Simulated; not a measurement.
Read the following structure.

```
Hf S
1.0
     5.05479    0.00000    0.00000
     0.00000    3.58012    0.00000
    -1.10068    0.00000    8.83082
Hf S
2 6
Direct
  0.28384 0.75000 0.65642
  0.71616 0.25000 0.34358
  0.88155 0.75000 0.16600
  0.11845 0.25000 0.83400
  0.23788 0.25000 0.44535
  0.76212 0.75000 0.55465
  0.53216 0.25000 0.82989
  0.46784 0.75000 0.17011
```

**Work out the structure from the coordinates.**

Its composition is HfS₃. It belongs to space group P2_1/m (No. 11) and has a primitive monoclinic lattice. Content of the cell: 2 Hf, 6 S (Z = 2). The neighbours of Hf are eight S at 2.58 to 2.68 Å. S takes three kinds of site: 2e with two Hf and one S in a trigonal pyramidal arrangement (2.59 Å to Hf, 2.10 Å to S); 2e with four Hf at 2.58 to 2.68 Å; 2e with two Hf and one S in a trigonal pyramidal arrangement (2.59 Å to Hf, 2.10 Å to S). Some metal-metal contacts may not be counted. The contacts within bonding distance build HfS3 layers parallel to (001).

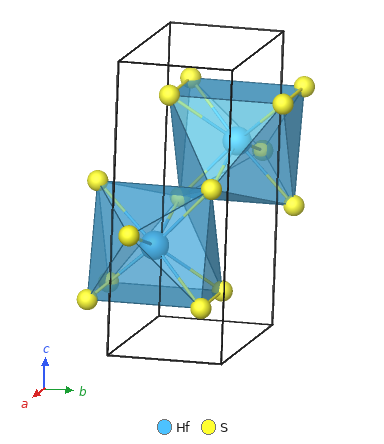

Polyhedral representation of a periodic structure, projected slightly off an axis. The edges of the conventional unit cell are marked. A few atoms beyond the faces are included. Colours: hafnium blue, sulfur yellow.

The cell started as a structure listed in the Materials Project. Earlier steps of the study may have refined or changed the cell and positions. It was set up as input for a calculation with the program.

Time and hardware: the HSE06 single point behind this (8 atoms in its input) was stopped at its time limit after 25 min of wall time on 2 threads of Intel Xeon Platinum 8259CL (Skylake/Cascade Lake), with a peak memory of 4.2 GiB. The command was `dft run input.yaml --threads 2 --pin off --max-ram 5120MiB --backend cpu --events-out ev --progress --plain --runs-dir out`. The host was shared with other jobs. The program was a development build.
